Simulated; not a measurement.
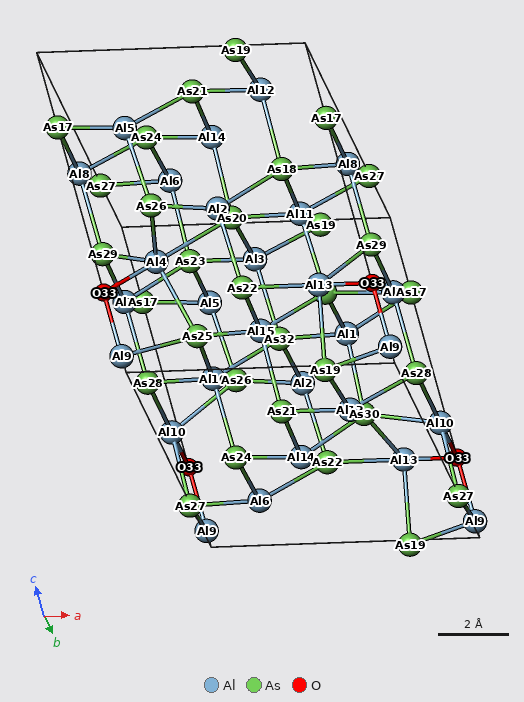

Fig. 1: The structure of the first run (ball-and-stick view of the cell of the calculation, seen at an oblique angle; atoms are numbered from 1 in the order of the input). Near neighbours in the crystal (not all of them lie inside the picture): Al has 4 As at 2.47 to 2.48 Å; Al has 4 As at 2.48 to 2.83 Å and 1 O at 1.97 Å; As has 4 Al at 2.47 to 2.83 Å; O has 4 Al at 1.97 Å.

**Two runs on Al16As16O**

System: Al16As16O (defect cell, 33 atoms in the cell, total charge −2).
Method of the first run: DFT PBE, scalar-relativistic, plane waves, PAW, no spin polarisation.

The structure derives from a Materials Project entry. Text and figures count atoms from 1; the logs count them from 0 in places.

**The input, the first run**
```yaml
crystal:
  lattice:
    - [-5.7279123196, 5.7279123196, -5.7279123196]
    - [-5.7279123196, -5.7279123196, 5.7279123196]
    - [5.7279123196, 5.7279123196, 5.7279123196]
  atoms:
    - { symbol: Al, position: [0.7529841496, 0.7529841496, 0.5096293732] }
    - { symbol: Al, position: [0.5066452236, 0.0, 0.4970158504] }
    - { symbol: Al, position: [0.4933547764, 0.7403706268, 0.7433547764] }
    - { symbol: Al, position: [0.1989592201, 0.1989592201, 0.4489592201] }
    - { symbol: Al, position: [0.2470158504, 0.0, 0.7566452236] }
    - { symbol: Al, position: [0.2596293732, 0.7529841496, 0.0029841496] }
    - { symbol: Al, position: [0.0, 0.5066452236, 0.4970158504] }
    - { symbol: Al, position: [0.0, 0.2470158504, 0.7566452236] }
    - { symbol: Al, position: [0.0, 0.0, 0.0510407799] }
    - { symbol: Al, position: [0.0, 0.8010407799, 0.25] }
    - { symbol: Al, position: [0.7403706268, 0.4933547764, 0.7433547764] }
    - { symbol: Al, position: [0.7529841496, 0.2596293732, 0.0029841496] }
    - { symbol: Al, position: [0.8010407799, 0.0, 0.25] }
    - { symbol: Al, position: [0.4933547764, 0.4933547764, -0.0096293732] }
    - { symbol: Al, position: [0.5066452236, 0.2470158504, 0.25] }
    - { symbol: Al, position: [0.2470158504, 0.5066452236, 0.25] }
    - { symbol: As, position: [0.0, 0.0, 0.7659997707] }
    - { symbol: As, position: [0.75, 0.25, 0.75] }
    - { symbol: As, position: [0.7358584283, 0.0, -0.0141415717] }
    - { symbol: As, position: [0.4840002293, 0.4840002293, 0.7340002293] }
    - { symbol: As, position: [0.5, 0.25, 0.0] }
    - { symbol: As, position: [0.5159997707, 0.0, 0.25] }
    - { symbol: As, position: [0.25, 0.75, 0.75] }
    - { symbol: As, position: [0.25, 0.5, 0.0] }
    - { symbol: As, position: [0.2641415717, 0.2641415717, 0.25] }
    - { symbol: As, position: [0.2641415717, 0.0, 0.5141415717] }
    - { symbol: As, position: [0.0, 0.7358584283, -0.0141415717] }
    - { symbol: As, position: [0.0, 0.5159997707, 0.25] }
    - { symbol: As, position: [0.0, 0.2641415717, 0.5141415717] }
    - { symbol: As, position: [0.7358584283, 0.7358584283, 0.25] }
    - { symbol: As, position: [0.75, 0.5, 0.5] }
    - { symbol: As, position: [0.5, 0.75, 0.5] }
    - { symbol: O, position: [0.0, 0.0, 0.25] }
  host:
    lattice:
      - [0.0, 2.8639561598, 2.8639561598]
      - [2.8639561598, 0.0, 2.8639561598]
      - [2.8639561598, 2.8639561598, 0.0]
    atoms:
      - { symbol: Al, position: [0.0, 0.0, 0.0] }
      - { symbol: As, position: [0.75, 0.75, 0.75] }
total_charge: -2
basis:
  ecutwfc: 420
  xc_grid: 2
kpoints:
  mp_grid: { grid: [2, 2, 2], shift: [0.5, 0.5, 0.5] }
hamiltonian:
  xc: pbe
scf:
  occupations: { method: gaussian, width: 0.01 }
output:
  forces: true
  stress: false
  eigenvalues: true
  charged_corrections:
    defect_position: [0.0, 0.0, 0.25]
    epsilon: [[11.5641, 0.0, 0.0], [0.0, 11.5641, 0.0], [0.0, 0.0, 11.5641]]
  write_density: true
  write_potential: true
  elf: true
  volumetric_format: npy
relax:
  adjacent_minimum: "off"
  f_tol: 0.025
  max_steps: 45
```

Launched with:
```bash
dft run input.yaml --threads 4 --pin off --max-ram 10240MiB --backend cpu --events-out ev --progress --plain --runs-dir out
```

Hardware: 4 threads of Arm Neoverse N1, 24 GiB of memory available, shared host.

**Output, shortened to warnings, some set-up lines, iterations and results (the first run)**
```
Basis set: ecut = 420 eV, 14771 PW (Γ), exchange–correlation on 144×144×144 points (8 copies of the dense FFT grid, shifted against one another)
Symmetry: 24 space group operations
k-points: 2 of 8 (time reversal used)
Initial density: superposition of atomic densities (neutral atoms scaled as one to the charged cell's electrons: chi_scale 0, normalization atom), corrected by the library's trained network
[...]
SCF iter   1: F=—  HF=-86868.615870 eV  |F-HF|=—  |Δ(HF+E_count)|=         —  Δρ=1.49e-2  dr2=2.46e0  ethr=1.77e-3  ⟨swp⟩=6.5  Hψ=1438  notcnv=0  defer=13
SCF iter   2: F=—  HF=-86867.725311 eV  |F-HF|=—  |Δ(HF+E_count)|=   8.91e-1  Δρ=7.22e-3  dr2=4.66e-1  ethr=8.33e-4  ⟨swp⟩=3.0  Hψ=739  notcnv=0  defer=43
SCF iter   3: F=—  HF=-86867.474131 eV  |F-HF|=—  |Δ(HF+E_count)|=   2.51e-1  Δρ=2.48e-3  dr2=4.25e-2  ethr=1.58e-4  ⟨swp⟩=3.0  Hψ=638  notcnv=0  defer=43
SCF iter   4: F=—  HF=-86867.454427 eV  |F-HF|=—  |Δ(HF+E_count)|=   1.97e-2  Δρ=6.54e-4  dr2=3.10e-3  ethr=1.44e-5  ⟨swp⟩=3.0  Hψ=647  notcnv=0  defer=43
SCF iter   5: F=—  HF=-86867.454890 eV  |F-HF|=—  |Δ(HF+E_count)|=   4.63e-4  Δρ=4.31e-4  dr2=1.32e-3  ethr=1.05e-6  ⟨swp⟩=2.0  Hψ=521  notcnv=0  defer=43
[... 22 lines ...]
SCF iter   3: F=—  HF=-86867.481921 eV  |F-HF|=—  |Δ(HF+E_count)|=   7.80e-5  Δρ=4.02e-5  dr2=1.00e-5  ethr=1.25e-8  ⟨swp⟩=2.0  Hψ=455  notcnv=0  defer=43
SCF iter   4: F=—  HF=-86867.481920 eV  |F-HF|=—  |Δ(HF+E_count)|=   7.25e-7  Δρ=5.89e-6  dr2=3.15e-7  ethr=3.38e-9  ⟨swp⟩=2.0  Hψ=455  notcnv=0  defer=43
SCF iter   5: F=-86867.481920 eV  HF=-86867.481920 eV  |F-HF|=8.73e-11  |Δ(HF+E_count)|=   9.02e-8  Δρ=1.40e-6  dr2=1.61e-8  ethr=3.38e-11  ⟨swp⟩=13.5  Hψ=2164  notcnv=0
SCF 4 converged in 5 iterations: F = -86867.481920 eV  dr2 = 1.61e-8
relax step   4: F+E_penalty+E_count = -86867.48192008 eV  Δ(F+E_penalty+E_count) = -6.021e-4 eV  max|allowed force component| = 3.479e-3 eV/Å  Δτ_max = 0.0048 Å  (5 SCF …
SCF converged after 5 iterations
Free energy (F): -86867.481920 eV
Harris-Foulkes:  -86867.481920 eV  (|F-HF|=8.73e-11)
Internal energy: -86867.481920 eV  (E = F + TS)
E sigma→0 (E₀):  -86867.481920 eV
Fermi energy:    6.951665 eV
--- Per-component energies (eV) ---
  E_band       = -4332.023897
  E_kinetic    = 2217.448035
  E_local      = -34518.195995  (includes V_loc(G=0)·N_el)
  E_nonlocal   = -10514.240572
  E_hartree    = 18359.548247
  E_xc         = -1993.227927
  E_vxc        = -1847.109175  (∫ρ·V_xc dr)
  E_paw        = -37003.916818  (= ΣΔE_a)
  E_vpaw       = 3610.980900  (= ΣTr[D̂ρ^β])
  E_aug_tail   = 0.002555  (compensation charges beyond the density's cutoff)
  E_ewald      = -23414.899445
  E_smearing   = -0.000000  (= −TS)
  E_closure    = 0.000000  (closes the sum)
  E_deformation_potential = -25.244264  (in the stress; not in F)
  Σ components = -86867.481920   (vs F -86867.481920, Δ=0.00e0)
--- Forces (eV/Å), atoms counted from 1 ---
  atom   1  Al     0.00163508    -0.00151171    -0.00151171
  atom   2  Al     0.00151171     0.00163508     0.00151171
  atom   3  Al    -0.00151171    -0.00163508     0.00151171
  atom   4  Al    -0.00347908     0.00347908     0.00347908
  atom   5  Al    -0.00151171     0.00163508    -0.00151171
  atom   6  Al     0.00151171    -0.00151171    -0.00163508
  atom   7  Al     0.00151171     0.00151171     0.00163508
  atom   8  Al    -0.00151171    -0.00151171     0.00163508
  atom   9  Al    -0.00347908    -0.00347908    -0.00347908
  atom  10  Al     0.00347908     0.00347908    -0.00347908
  atom  11  Al    -0.00151171     0.00151171    -0.00163508
  atom  12  Al     0.00151171    -0.00163508    -0.00151171
  atom  13  Al     0.00347908    -0.00347908     0.00347908
  atom  14  Al     0.00163508     0.00151171     0.00151171
  atom  15  Al    -0.00163508    -0.00151171     0.00151171
  atom  16  Al    -0.00163508     0.00151171    -0.00151171
  atom  17  As     0.00298850     0.00298850     0.00298850
  atom  18  As     0.00000000     0.00000000     0.00000000
  atom  19  As     0.00000000     0.00145118     0.00000000
  atom  20  As     0.00298850    -0.00298850    -0.00298850
  atom  21  As    -0.00000000     0.00000000    -0.00000000
  atom  22  As    -0.00298850     0.00298850    -0.00298850
  atom  23  As     0.00000000    -0.00000000     0.00000000
  atom  24  As    -0.00000000    -0.00000000    -0.00000000
  atom  25  As     0.00145118     0.00000000     0.00000000
  atom  26  As     0.00000000    -0.00145118    -0.00000000
  atom  27  As     0.00000000     0.00000000     0.00145118
  atom  28  As    -0.00298850    -0.00298850     0.00298850
  atom  29  As     0.00000000     0.00000000    -0.00145118
[...]
```

The input of the second run differs as follows (lines with − go, lines with + come):
```diff
-  mp_grid: { grid: [2, 2, 2], shift: [0.5, 0.5, 0.5] }
+  mp_grid: { grid: [1, 1, 1], shift: [0.5, 0.5, 0.5] }
+  dispersion: d4
+  eigensolver: { kind: davidson }
-  stress: false
-  charged_corrections:
-    defect_position: [0.0, 0.0, 0.25]
-    epsilon: [[11.5641, 0.0, 0.0], [0.0, 11.5641, 0.0], [0.0, 0.0, 11.5641]]
-  write_density: true
-  write_potential: true
-  elf: true
-  volumetric_format: npy
```

How does the second run compare with the first run?

The total energies belong to different models, so their difference says nothing on which is more stable or more accurate. The gap on the mesh goes from 2.06 to 2.39 eV. The SCF takes 31 iterations over all geometry steps against 24. The irreducible k-points go from 2 to 1. On the same kind of shared host the second run took about 0.46 times as long.

**Output, shortened to warnings, some set-up lines, iterations and results (the second run)**
```
Basis set: ecut = 420 eV, 14771 PW (Γ), exchange–correlation on 144×144×144 points (8 copies of the dense FFT grid, shifted against one another)
Symmetry: 24 space group operations
k-points: 1
Initial density: superposition of atomic densities (neutral atoms scaled as one to the charged cell's electrons: chi_scale 0, normalization atom), corrected by the library's trained network
[...]
SCF iter   1: F=—  HF=-86878.567846 eV  |F-HF|=—  |Δ(HF+E_count)|=         —  Δρ=1.47e-2  dr2=2.22e0  ethr=1.77e-3  ⟨swp⟩=15.0  Hψ=846  notcnv=0
SCF iter   2: F=—  HF=-86877.743570 eV  |F-HF|=—  |Δ(HF+E_count)|=   8.24e-1  Δρ=7.56e-3  dr2=4.81e-1  ethr=7.50e-4  ⟨swp⟩=4.0  Hψ=403  notcnv=0
SCF iter   3: F=—  HF=-86877.528666 eV  |F-HF|=—  |Δ(HF+E_count)|=   2.15e-1  Δρ=2.09e-3  dr2=2.82e-2  ethr=9.36e-6  ⟨swp⟩=7.0  Hψ=936  notcnv=0
SCF iter   4: F=—  HF=-86877.519968 eV  |F-HF|=—  |Δ(HF+E_count)|=   8.70e-3  Δρ=6.37e-4  dr2=3.45e-3  ethr=9.36e-6  ⟨swp⟩=6.0  Hψ=500  notcnv=0
SCF iter   5: F=—  HF=-86877.521780 eV  |F-HF|=—  |Δ(HF+E_count)|=   1.81e-3  Δρ=6.05e-4  dr2=2.52e-3  ethr=1.17e-6  ⟨swp⟩=5.0  Hψ=495  notcnv=0  defer=1
[... 31 lines ...]
SCF iter   3: F=—  HF=-86877.566442 eV  |F-HF|=—  |Δ(HF+E_count)|=   1.13e-5  Δρ=4.96e-5  dr2=1.33e-5  ethr=1.74e-8  ⟨swp⟩=4.0  Hψ=389  notcnv=0
SCF iter   4: F=—  HF=-86877.566440 eV  |F-HF|=—  |Δ(HF+E_count)|=   1.91e-6  Δρ=7.93e-6  dr2=8.88e-7  ethr=2.75e-10  ⟨swp⟩=4.0  Hψ=744  notcnv=0
SCF iter   5: F=-86877.566440 eV  HF=-86877.566440 eV  |F-HF|=4.78e-8  |Δ(HF+E_count)|=   2.73e-8  Δρ=3.09e-6  dr2=8.92e-8  ethr=2.75e-10  ⟨swp⟩=4.0  Hψ=388  notcnv=0
SCF 5 converged in 5 iterations: F = -86877.566440 eV  dr2 = 8.92e-8
relax step   5: F+E_penalty+E_count = -86877.56644002 eV  Δ(F+E_penalty+E_count) = -4.801e-4 eV  max|allowed force component| = 5.401e-4 eV/Å  Δτ_max = 0.0029 Å  (5 SCF …
SCF converged after 5 iterations
Free energy (F): -86877.566440 eV
Harris-Foulkes:  -86877.566440 eV  (|F-HF|=4.78e-8)
Internal energy: -86877.566440 eV  (E = F + TS)
E sigma→0 (E₀):  -86877.566440 eV
Fermi energy:    6.884874 eV
--- Per-component energies (eV) ---
  E_band       = -4321.687908
  E_kinetic    = 2220.466761
  E_local      = -34528.788164  (includes V_loc(G=0)·N_el)
  E_nonlocal   = -10515.998047
  E_hartree    = 18369.941684
  E_xc         = -1993.672483
  E_vxc        = -1847.853983  (∫ρ·V_xc dr)
  E_paw        = -37004.078144  (= ΣΔE_a)
  E_vpaw       = 3610.609756  (= ΣTr[D̂ρ^β])
  E_aug_tail   = 0.002541  (compensation charges beyond the density's cutoff)
  E_ewald      = -23414.701587
  E_disp       = -10.739001  (pairwise vdW)
  E_smearing   = -0.000000  (= −TS)
  E_closure    = -0.000000  (closes the sum)
  E_deformation_potential = -25.244264  (in the stress; not in F)
  Σ components = -86877.566440   (vs F -86877.566440, Δ=0.00e0)
--- Forces (eV/Å), atoms counted from 1 ---
  atom   1  Al     0.00024389     0.00042157     0.00042157
  atom   2  Al    -0.00042157     0.00024389    -0.00042157
  atom   3  Al     0.00042157    -0.00024389    -0.00042157
  atom   4  Al    -0.00003187     0.00003187     0.00003187
  atom   5  Al     0.00042157     0.00024389     0.00042157
  atom   6  Al    -0.00042157     0.00042157    -0.00024389
  atom   7  Al    -0.00042157    -0.00042157     0.00024389
  atom   8  Al     0.00042157     0.00042157     0.00024389
  atom   9  Al    -0.00003187    -0.00003187    -0.00003187
  atom  10  Al     0.00003187     0.00003187    -0.00003187
  atom  11  Al     0.00042157    -0.00042157    -0.00024389
  atom  12  Al    -0.00042157    -0.00024389     0.00042157
  atom  13  Al     0.00003187    -0.00003187     0.00003187
  atom  14  Al     0.00024389    -0.00042157    -0.00042157
  atom  15  Al    -0.00024389     0.00042157    -0.00042157
  atom  16  Al    -0.00024389    -0.00042157     0.00042157
  atom  17  As     0.00009303     0.00009303     0.00009303
  atom  18  As    -0.00000000    -0.00000000    -0.00000000
  atom  19  As     0.00000000     0.00054009     0.00000000
  atom  20  As     0.00009303    -0.00009303    -0.00009303
  atom  21  As     0.00000000     0.00000000    -0.00000000
  atom  22  As    -0.00009303     0.00009303    -0.00009303
  atom  23  As     0.00000000     0.00000000    -0.00000000
  atom  24  As     0.00000000     0.00000000     0.00000000
  atom  25  As     0.00054009     0.00000000    -0.00000000
  atom  26  As     0.00000000    -0.00054009     0.00000000
  atom  27  As     0.00000000    -0.00000000     0.00054009
  atom  28  As    -0.00009303    -0.00009303     0.00009303
[...]
```

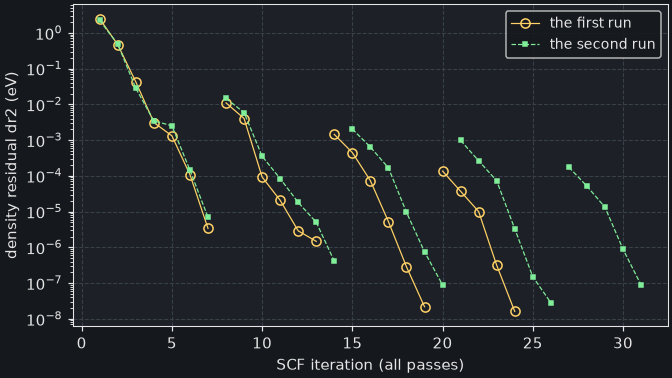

Fig. 2: Convergence of the two runs: density residual dr2 against the SCF iteration. A break in a curve parts two SCF passes. The first run takes 24 iterations in all, and the second run takes 31.

**The two runs side by side**

| quantity | the first run | the second run |
| --- | --- | --- |
| outcome | converged | converged |
| free energy per atom (eV) | −2632.3479 | −2632.6535 |
| gap on the mesh (eV) | 2.06 | 2.39 |
| largest force (eV/Å) | 0.006 | 0.001 |
| SCF iterations | 24 | 31 |
| irreducible k-points | 2 | 1 |
| wall time (shared host) | 96 s | 44 s |

For the second run: These settings are looser than, or depart from, a standard set-up, so the numbers are not reference values for this system.
